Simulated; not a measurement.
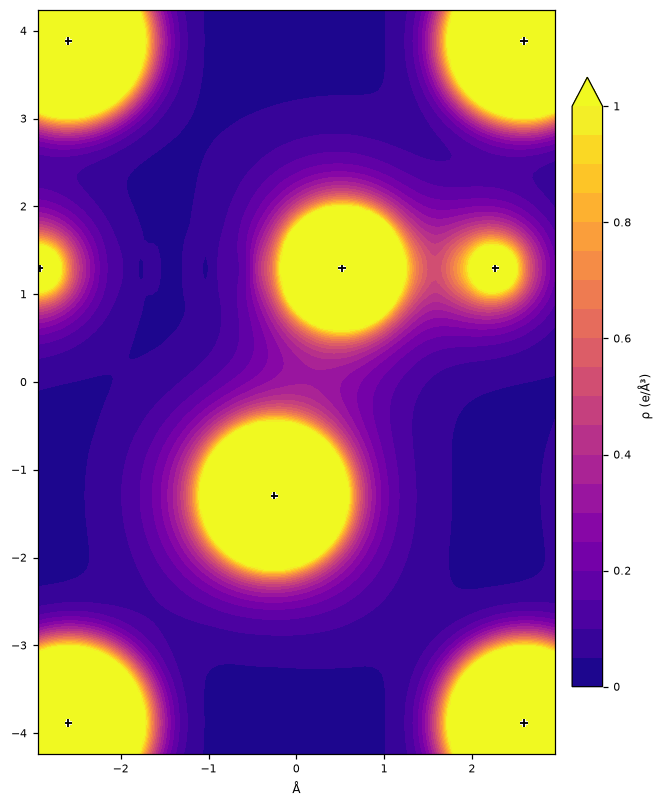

The valence pseudo-density on a plane through atoms (crosses mark nuclei in the plane).

All numbers below come from an electronic-structure code, DFT LDA, scalar-relativistic, plane waves, PAW.

Candidates:
A. SrGaSnH, a = 4.48 Å, b = 4.48 Å, c = 5.19 Å, α = 90.00°, β = 90.00°, γ = 120.00°. Space group P3m1; computed pressure about −4 GPa in this cell.
B. ScF$_{3}$, a = 3.85 Å, b = 3.85 Å, c = 4.17 Å, α = 90.00°, β = 90.00°, γ = 90.00°. Space group P4/mmm; changed on purpose from its base cell (strain -0.040 along x and y, +0.040 along z, atoms carried along); computed pressure about 3 GPa in this cell.

> Which system is this?

Candidate A: SrGaSnH on the (110) plane of the conventional cell, which holds Sr, Ga, Sn and H. Ga–H (1.74 Å): ρ is about 0.65 e/Å³ halfway. Sr–H (2.61 Å): the density is about 0.16 e/Å³ at the midpoint.

Of two timed runs behind this (LDA single point; inputs of 4 atoms), the shorter needed 4 s of wall time and the longer 43 s, on one thread of Arm Neoverse V1. The hosts were shared, so the times are rough. The program was a development build.
